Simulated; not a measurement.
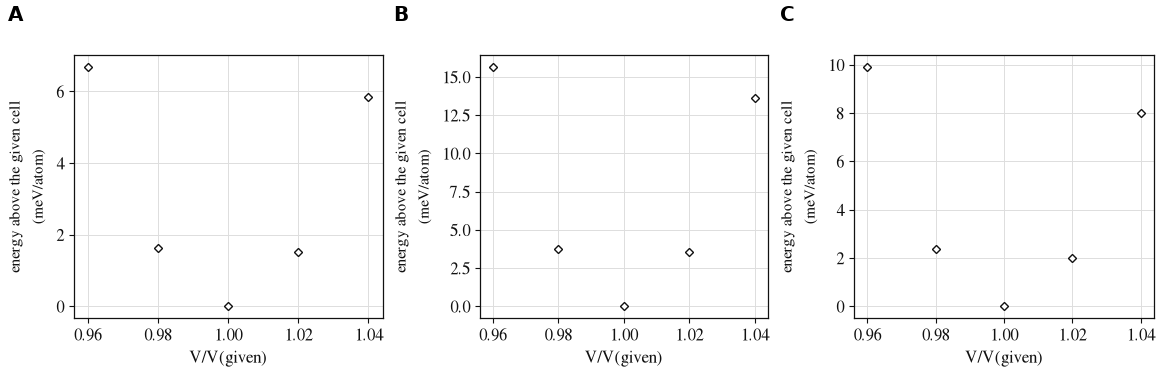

Each panel shows the energy above the given cell against V/V(given) for one of these solids: BeSe, F-43m (No. 216), 18.0 Å³/atom; GaN, Fm-3m (No. 225), 10.1 Å³/atom; Hf₂CN, R-3m (No. 166), 12.6 Å³/atom.

Computed with an electronic-structure code: plane-wave density functional theory, PAW datasets, Gaussian smearing 0.05 eV: equation of state, the given zero-pressure cell scaled in volume with shape and atoms relaxed (as far as symmetry leaves them free). Level: BLYP, no spin polarisation. The state reached is without moments.

**Match the panels to the solids.**

A is BeSe (energy above the given cell from 0.00 meV/atom to 6.68 meV/atom); B is Hf₂CN (energy above the given cell from 0.00 meV/atom to 15.64 meV/atom); C is GaN (energy above the given cell from 0.00 meV/atom to 9.90 meV/atom).

For GaN, limits of the calculation: a gap on the mesh alone may be smaller or close between its points.

For Hf₂CN, limits of the calculation: no spin-orbit coupling, which matters for these elements.

Wall times, where recorded: BLYP single point (10 runs, 2 atoms), 0.43 to 0.72 s each on 4 threads of Arm Neoverse V2; BLYP fixed-volume relaxation (5 runs, 4 atoms), 8.9 to 13 s each on 4 threads of Arm Neoverse V1. This isn't a like-for-like benchmark. The hosts were shared, so the times are rough. The program was a development build.
